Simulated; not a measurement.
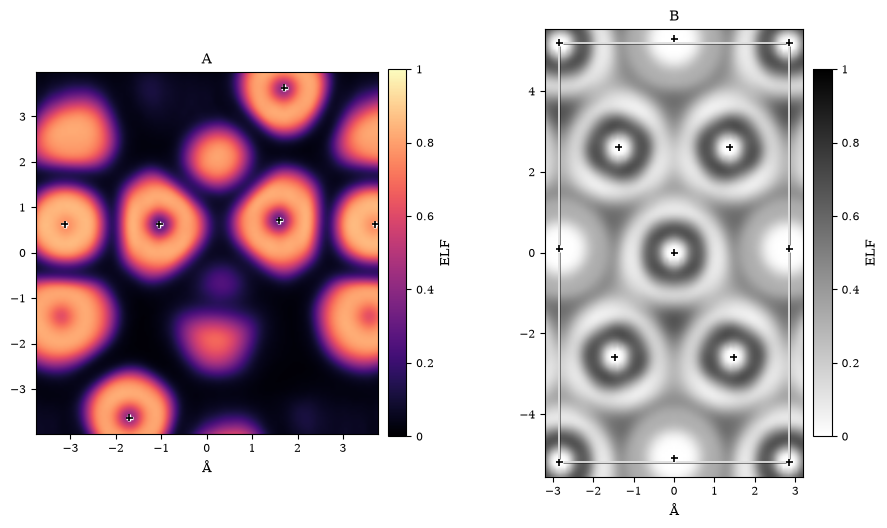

The ELF of 2 systems, each on a plane through atoms (crosses mark nuclei in the plane).

Level of theory: DFT PBEsol, scalar-relativistic, plane waves, PAW.

System 1: Ti₃Sn, the (001) plane of the conventional cell. Space group Cmcm; a cell that goes back to a database of computed crystals (as listed there, or changed since), not necessarily the ambient phase; computed without spin polarisation.

```
CELL_PARAMETERS angstrom
5.69173 0.00000 0.00000
0.00000 10.38644 0.00000
0.00000 0.00000 4.69134
ATOMIC_POSITIONS crystal
Ti 0.00000 0.82256 0.25000
Ti 0.50000 0.32256 0.25000
Ti 0.00000 0.17744 0.75000
Ti 0.50000 0.67744 0.75000
Ti 0.24124 0.07338 0.25000
Ti 0.74124 0.57338 0.25000
Ti 0.24124 0.92662 0.75000
Ti 0.74124 0.42662 0.75000
Ti 0.25876 0.42662 0.75000
Ti 0.75876 0.92662 0.75000
Ti 0.25876 0.57338 0.25000
Ti 0.75876 0.07338 0.25000
Sn 0.00000 0.33259 0.25000
Sn 0.50000 0.83259 0.25000
Sn 0.00000 0.66741 0.75000
Sn 0.50000 0.16741 0.75000
```

System 2: Hf₈O₁₆F (cell with a defect), the (011̄) plane of the calculation cell. Spin-polarised.

```yaml
crystal:
  lattice:
    - [-4.83012, -4.83012, 0.00000]
    - [-4.83012, 4.83012, 0.00000]
    - [4.83012, 0.00000, -6.41943]
  atoms:
    - { symbol: Hf, position: [0.23499, 0.26643, 0.49837] }
    - { symbol: Hf, position: [0.99086, 0.01286, 0.99683] }
    - { symbol: Hf, position: [0.76026, 0.74756, 0.49953] }
    - { symbol: Hf, position: [0.50787, 0.48442, 0.99328] }
    - { symbol: Hf, position: [0.14117, 0.64449, 0.25488] }
    - { symbol: Hf, position: [0.89166, 0.38392, 0.75705] }
    - { symbol: Hf, position: [0.59906, 0.12694, 0.26507] }
    - { symbol: Hf, position: [0.38048, 0.88399, 0.75538] }
    - { symbol: O, position: [0.14388, 0.94569, 0.25190] }
    - { symbol: O, position: [0.87956, 0.68889, 0.75290] }
    - { symbol: O, position: [0.61999, 0.42608, 0.24869] }
    - { symbol: O, position: [0.32089, 0.18241, 0.73121] }
    - { symbol: O, position: [0.45751, 0.76274, 0.51105] }
    - { symbol: O, position: [0.20544, 0.51012, 0.00581] }
    - { symbol: O, position: [0.92761, 0.26357, 0.48886] }
    - { symbol: O, position: [0.70361, 0.93424, 0.03456] }
    - { symbol: O, position: [0.06511, 0.74691, 0.50064] }
    - { symbol: O, position: [0.81695, 0.53059, 0.00612] }
    - { symbol: O, position: [0.55678, 0.26093, 0.52211] }
    - { symbol: O, position: [0.29889, 0.01051, 0.99801] }
    - { symbol: O, position: [0.12210, 0.32984, 0.24367] }
    - { symbol: O, position: [0.89898, 0.07062, 0.73822] }
    - { symbol: O, position: [0.61436, 0.81581, 0.24943] }
    - { symbol: O, position: [0.36915, 0.57726, 0.75296] }
    - { symbol: F, position: [0.67848, 0.15181, 0.92158] }
```

Question: Which map belongs to which system?

Answer: Panel A is system 2, Hf₈O₁₆F: the plane holds Hf, O and F. Panel B is system 1, Ti₃Sn: the plane holds Ti and Sn. Ti–Ti (2.75 Å): the ELF is about 0.20 at the midpoint; no shared electron pair shows on this line.

Wall time of the runs: PBEsol single point (8 atoms), 2.7 min on 2 threads of Intel Xeon Platinum 8259CL (Skylake/Cascade Lake); PBEsol relaxation (25 atoms), 3.5 min on 4 threads of virtual AMD Turin (Zen 5). Launch command of the longer: `dft run input.yaml --threads 4 --pin off --max-ram 10240MiB --backend cpu --events-out ev --progress --plain --runs-dir out`. Each time covers all that its run computed. The hosts were shared, and the program was a development build.
